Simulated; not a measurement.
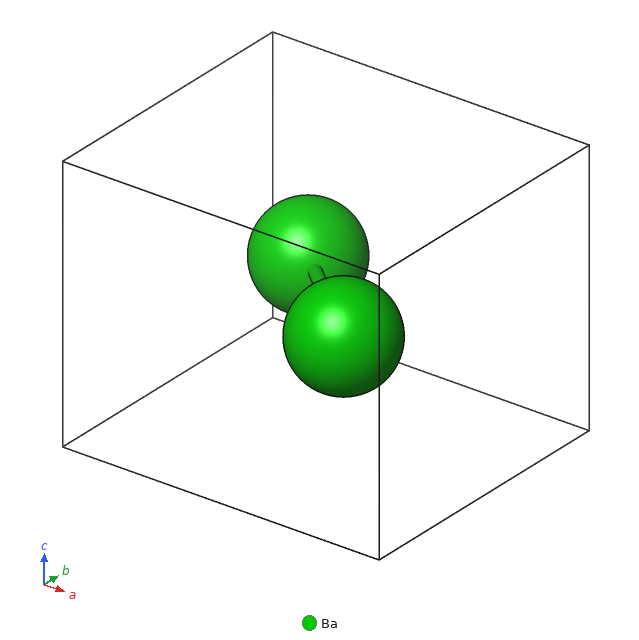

Crystal structure, ball-and-stick style, seen slightly off an axis. The frame is the conventional unit cell; atoms at its boundary are shown with their periodic copies.

> What is the cell content?

2 (barium), counting shared atoms by their share.

> What kind of lattice is this?

Primitive hexagonal.

> What is the Hermann-Mauguin symbol of the space group?

P6/mmm (No. 191), with Ba on 2d.

> How far does the bonding extend?

The bonds build a three-dimensional framework.

The structure comes from a structure listed in the Materials Project. The cell was then strained or its atoms displaced on purpose. The program was used for an electronic-structure calculation on it.

Time and hardware: the PBE single point behind this (2 atoms in its input) took 24 s on one thread (processor not recorded). The program was a development build.
